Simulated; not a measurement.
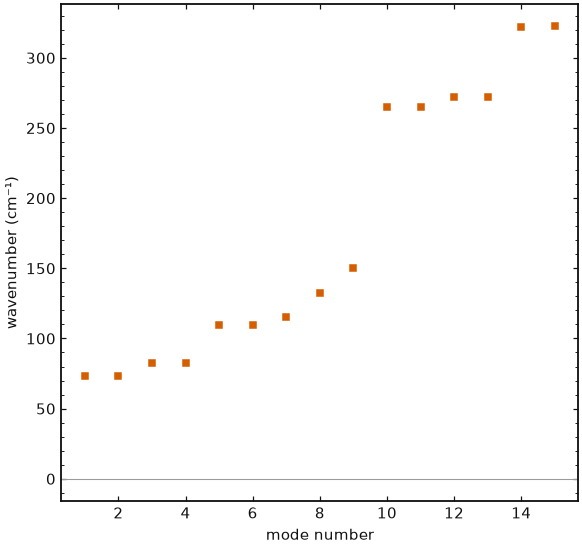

The plot gives the computed zone-centre optical phonon frequencies (the three acoustic modes are left out).

Computed with an electronic-structure code: harmonic phonon frequencies at the zone centre with atoms at rest in the given cell, without the long-range term of polar modes, the three translations left out, imaginary frequencies are negative; plane waves with PAW datasets, Γ-centred k mesh. Level: PBEsol, no spin polarisation.

### For which of these solids was it computed?
A. Ta₂O₅, Pmmn (No. 59), 13.8 Å³/atom
B. Na₂S, Fm-3m (No. 225), 23.9 Å³/atom
C. Hf₂S, P6_3/mmc (No. 194), 18.9 Å³/atom

C, Hf₂S: modes from 73.5 to 322.4 cm⁻¹. The others give: Na₂S, modes from 178.1 to 187.5 cm⁻¹; Ta₂O₅, modes from 23.6 to 990.7 cm⁻¹.

For Hf₂S, limits of the calculation: metal sensitive to the k mesh.

Timing: 3 timed runs behind this (PBEsol phonon) needed 2.5 to 19 min of wall time each, on 1 to 4 threads of Arm Neoverse N1 or Intel Xeon Platinum 8259CL (Skylake/Cascade Lake). The hosts were shared, so the times are rough. The program was a development build.
